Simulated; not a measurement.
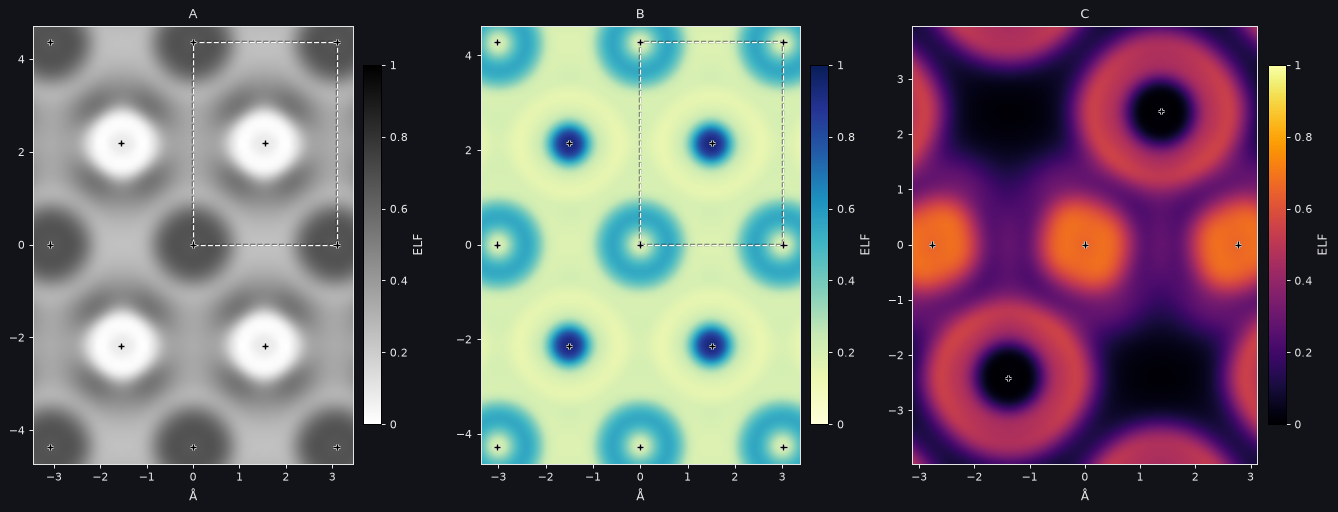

The electron localisation function of 3 systems, each on a plane through atoms (crosses mark nuclei in the plane).

Theory: Kohn-Sham DFT of a periodic cell, r2SCAN, built-in PAW.

System 1: CuPd, the (101̄) plane of the conventional cell. Space group Pm-3m; computed pressure about −7 GPa in this cell.

```xyz
2
Lattice="3.0273 0.0000 0.0000 0.0000 3.0273 0.0000 0.0000 0.0000 3.0273" Properties=species:S:1:pos:R:3 pbc="T T T"
Pd    1.5137    1.5137    1.5137
Cu    0.0000    0.0000    0.0000
```

System 2: TePt, the (110) plane of the conventional cell. Space group P6₃/mmc; a cell that goes back to a database of computed crystals (as listed there, or changed since), not necessarily the ambient phase; computed pressure about 7 GPa in this cell.

```cif
data_structure
_symmetry_space_group_name_H-M 'P 1'
_symmetry_Int_Tables_number 1
_cell_length_a 4.1759
_cell_length_b 4.1759
_cell_length_c 5.5462
_cell_angle_alpha 90.000
_cell_angle_beta 90.000
_cell_angle_gamma 120.000
_cell_volume 83.76
loop_
_atom_site_label
_atom_site_type_symbol
_atom_site_fract_x
_atom_site_fract_y
_atom_site_fract_z
_atom_site_occupancy
Pt1 Pt 0.00000 0.00000 0.00000 1
Pt2 Pt 0.00000 0.00000 0.50000 1
Te1 Te 0.33333 0.66667 0.25000 1
Te2 Te 0.66667 0.33333 0.75000 1
```

System 3: AlPt, the (110) plane of the conventional cell. Space group Pm-3m; a cell that goes back to a database of computed crystals (as listed there, or changed since), not necessarily the ambient phase; computed pressure about −5 GPa in this cell.

```
Pt Al
1.0
     3.09155    0.00000    0.00000
     0.00000    3.09155    0.00000
     0.00000    0.00000    3.09155
Pt Al
1 1
Cartesian
  1.5458 1.5458 1.5458
  0.0000 0.0000 0.0000
```

Match each panel to its system.

Panel A is system 3, AlPt: the plane holds Pt and Al. Al–Pt (2.68 Å): the ELF is about 0.45 at the midpoint. Panel B is system 1, CuPd: the plane holds Pd and Cu. Cu–Pd (2.62 Å): the ELF is about 0.20 at the midpoint; no shared electron pair shows on this line. Panel C is system 2, TePt: the plane holds Pt and Te. Te–Pt (2.78 Å): the ELF is about 0.40 at the midpoint and 0.30 at its lowest between the atoms; no localised pair shows between them.

Run times: 3 timed runs behind this (r2SCAN single point; inputs of 2 to 4 atoms) took 1.5 to 8.4 s of wall time each, on 2 threads of Arm Neoverse V2. Launch command: `dft run input.yaml --threads 2 --pin off --max-ram 5632MiB --backend cpu --events-out ev --progress --plain --runs-dir out`. The hosts were shared with other jobs. The program was a development build.
